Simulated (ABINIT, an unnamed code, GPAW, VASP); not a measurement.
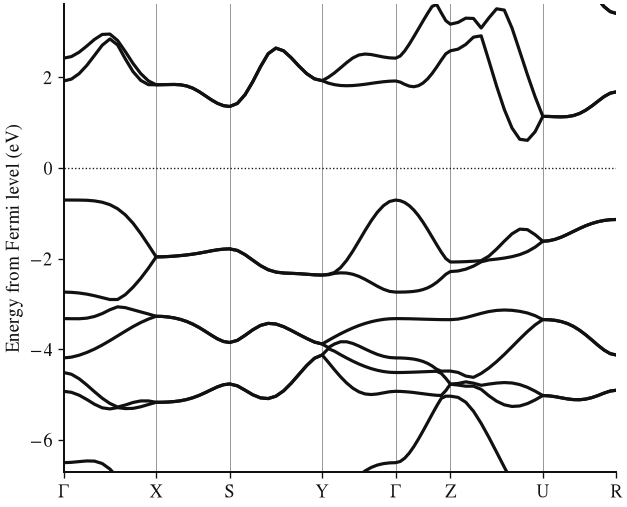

Band structure. Energies are counted from the Fermi level. The path runs straight from each named point to the next.

Which system does the plot belong to?
A. zincblende GaAs, space group F-43m, 2 atoms in the primitive cell (cubic a = 5.654 Å); PBEsol
B. SnO, space group Pmn2_1 (No. 31), 4 atoms in the cell (a = 3.36 Å, b = 5.67 Å, c = 4.22 Å, α = 90.00°, β = 90.00°, γ = 90.00°); PBEsol
C. hcp Co, space group P6_3/mmc (No. 194), 2 atoms in the cell (a = 2.425 Å, c = 3.904 Å (hexagonal axes)); LDA
D. FePt$_{3}$, space group Pm-3m (No. 221), 4 atoms in the cell (cubic a = 3.864 Å); LDA+U

B. The material is gapped. The gap along this path is 1.32 eV and indirect, from the valence-band top at Γ to the conduction-band bottom between Z and U; the smallest direct gap is 1.97 eV, between Z and U. The top valence level at Γ is a single band, not degenerate (spin aside). The top valence band spans 1.7 eV and the lowest conduction band 2.3 eV. A primitive orthorhombic lattice: the path Γ–X–S–Y–Γ–Z–U–R runs through the special points of its Brillouin zone.

Method: PBEsol, all-electron LAPW, no spin polarisation, no spin-orbit coupling, 8×5×6 k mesh, Fermi-Dirac smearing of 0.05 eV (unnamed code).

LDA, GGA and most meta-GGA functionals understate gaps. The cell is at −3 GPa in this functional. The usual form of SnO is litharge (tetragonal). In reduced coordinates of the cell that was run, X is (−0.5, 0, 0), S is (−0.5, 0, −0.5), Y is (0, 0, −0.5), Z is (0, −0.5, 0), U is (−0.5, −0.5, 0) and R is (−0.5, −0.5, −0.5).

Run time:

- unnamed code: 41 s of wall time on 2 threads of an Intel Xeon 6975P-C (Granite Rapids), started by `dft run input.yaml --threads 2 --pin off --max-ram 8192MiB --backend cpu --events-out ev --progress --plain --runs-dir out`.

The time is that of one run on a shared host, so it is rough. A time includes anything else that the run computed. The unnamed code was a development build.
